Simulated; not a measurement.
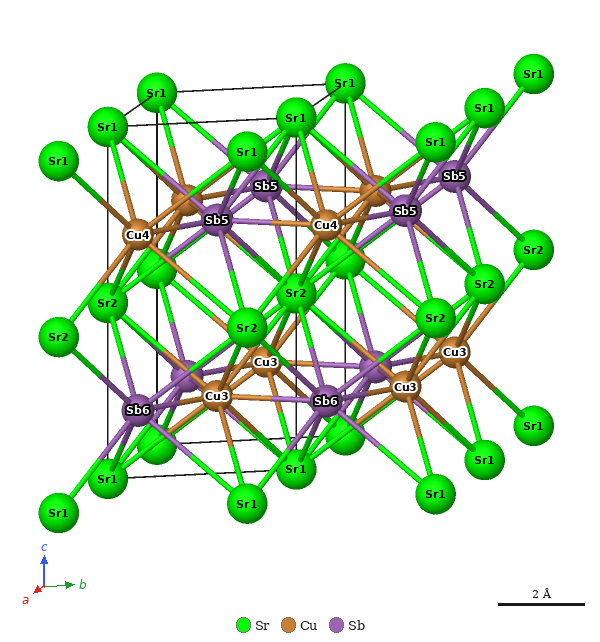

Reference structure: a symmetric starting cell of SrCuSb (made from another compound by putting Sr in place of Ca). The picture is a ball-and-stick view of the cell of the calculation, repeated 2 × 2 × 1 with one cell outlined, seen slightly off an axis.

Level of theory: DFT PBE, scalar-relativistic, plane waves, PAW. Settings: plane-wave cutoff 420 eV; k-point mesh 9 × 9 × 4; occupations gaussian; smearing width 0.1 eV; no spin polarisation.

Change: The cell is strained by +5.6 % along c and +2.6 % across it (volume +11.3 %), the atoms keeping their fractional coordinates. No relaxation follows. The starting cell wasn't computed here and needn't be at equilibrium, so the pressure needn't be due to the change alone.

Input file:
```yaml
crystal:
  lattice:
    - [4.6853842279, 0.0, 0.0]
    - [-2.342692114, 4.0576617678, 0.0]
    - [0.0, 0.0, 8.8255701545]
  atoms:
    - { symbol: Sr, position: [0.0, 0.0, 0.0] }
    - { symbol: Sr, position: [0.0, 0.0, 0.5] }
    - { symbol: Cu, position: [0.3333333333, 0.6666666667, 0.25] }
    - { symbol: Cu, position: [0.6666666667, 0.3333333333, 0.75] }
    - { symbol: Sb, position: [0.3333333333, 0.6666666667, 0.75] }
    - { symbol: Sb, position: [0.6666666667, 0.3333333333, 0.25] }
basis:
  ecutwfc: 420
kpoints:
  mp_grid: { grid: [9, 9, 4] }
hamiltonian:
  xc: pbe
scf:
  occupations: { method: gaussian, width: 0.1 }
output:
  forces: true
  stress: true
  eigenvalues: true
  populations: true
```

What is the effect?

Answer. Some distances before and after: Cu–Sr 3.363 → 3.491 Å, Sb–Sr 3.363 → 3.491 Å, Cu–Sb 2.635 → 2.705 Å. The space group stays P6_3/mmc (No. 194). The pressure is −2.8 GPa (not all of it need come from the change, since the unchanged cell can be under pressure at this level too). The principal stresses (compression positive) are −0.7 GPa along c and −3.8 GPa across it. All forces vanish by symmetry.

The changed structure in the same view:

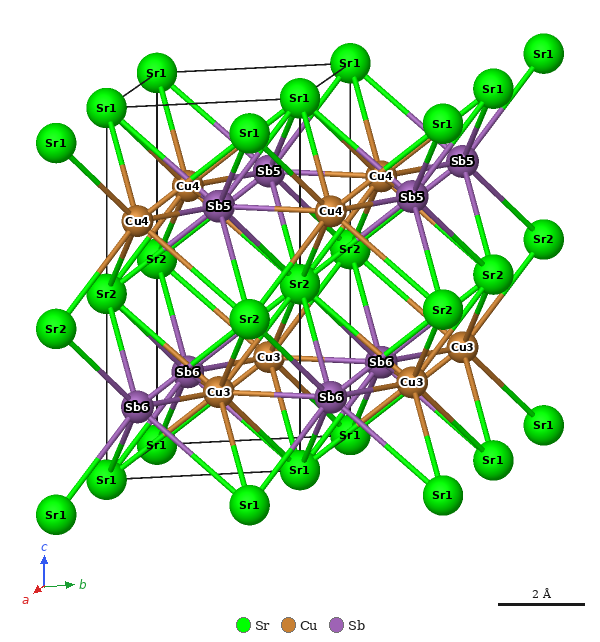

The PBE single point behind this (6 atoms in its input) needed 12 s (wall time) on one thread (processor not recorded). The program was a development build.
